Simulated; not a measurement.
The input:

```
crystal:
  lattice:
    - [4.1703661326, 0.0, 0.0]
    - [-2.0851830663, 3.6116430139, 0.0]
    - [0.0, 0.0, 6.8447261445]
  atoms:
    - { symbol: In, position: [0.6666666667, 0.3333333333, 0.5002426647] }
    - { symbol: In, position: [0.3333333333, 0.6666666667, 0.0002426647] }
    - { symbol: P, position: [0.6666666667, 0.3333333333, 0.8747583353] }
    - { symbol: P, position: [0.3333333333, 0.6666666667, 0.3747583353] }
kpoints:
  mp_grid: { grid: [6, 6, 4] }
  band_path:
    path:
      - [0.0, 0.0, 0.0]
      - [0.5, 0.0, 0.0]
      - [0.3333333333, 0.3333333333, 0.0]
      - [0.0, 0.0, 0.5]
      - [0.5, 0.0, 0.5]
      - [0.3333333333, 0.3333333333, 0.5]
    npoints: 1
hamiltonian:
  xc: pbe0
scf:
  occupations: { method: fixed }
  n_extra_bands: 5
output:
  forces: true
  stress: true
  eigenvalues: true
```

Command:
```bash
dft run input.yaml --threads 2 --pin off --max-ram 2211MiB --backend cpu --events-out ev --progress --plain --runs-dir out
```

What will the density of states look like?

There is a gap; over the k points computed it is 2.02 eV (direct among those points). The upper group of valence states starts about 6.4 eV under the valence-band top, with a gap beneath it; it holds about 12 electrons a cell. Within the window shown, the tallest peak of the filled states lies 1.8 eV under the valence-band top, at about 4 states per eV and cell.

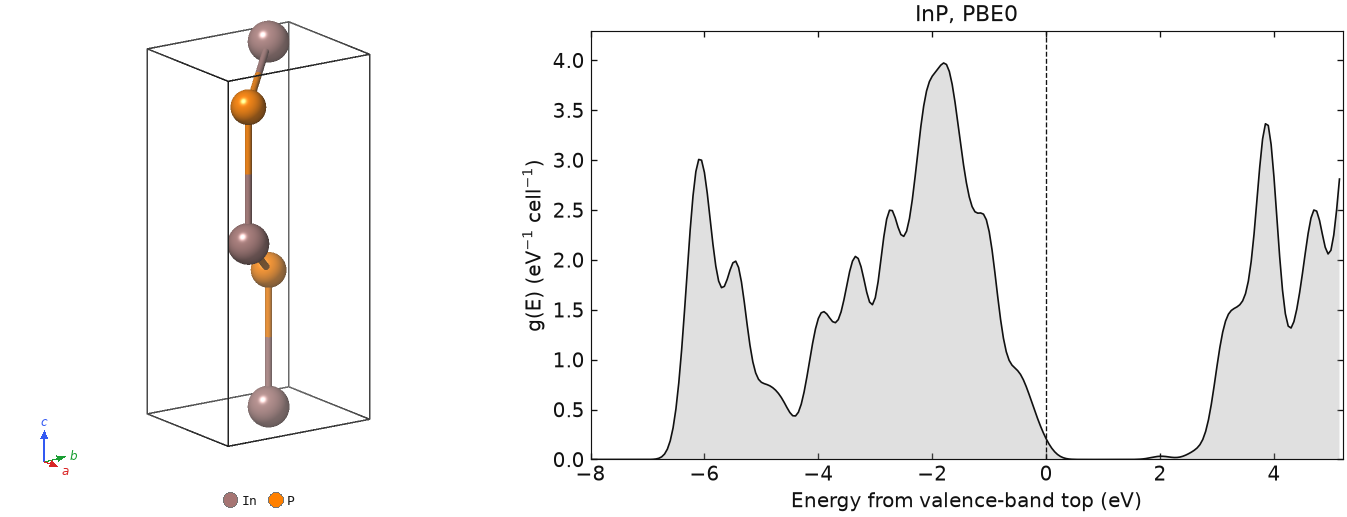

Density of states, beside the structure. Energies are counted from the top of the valence band. The curve is built from the levels of the k mesh with Gaussians 0.4 eV wide, which also blur the band edges.

The PBE0 single point behind this (4 atoms in its input) took 2.1 min on 2 threads of Arm Neoverse V2. The host was shared, so the time is rough. The program was a development build.
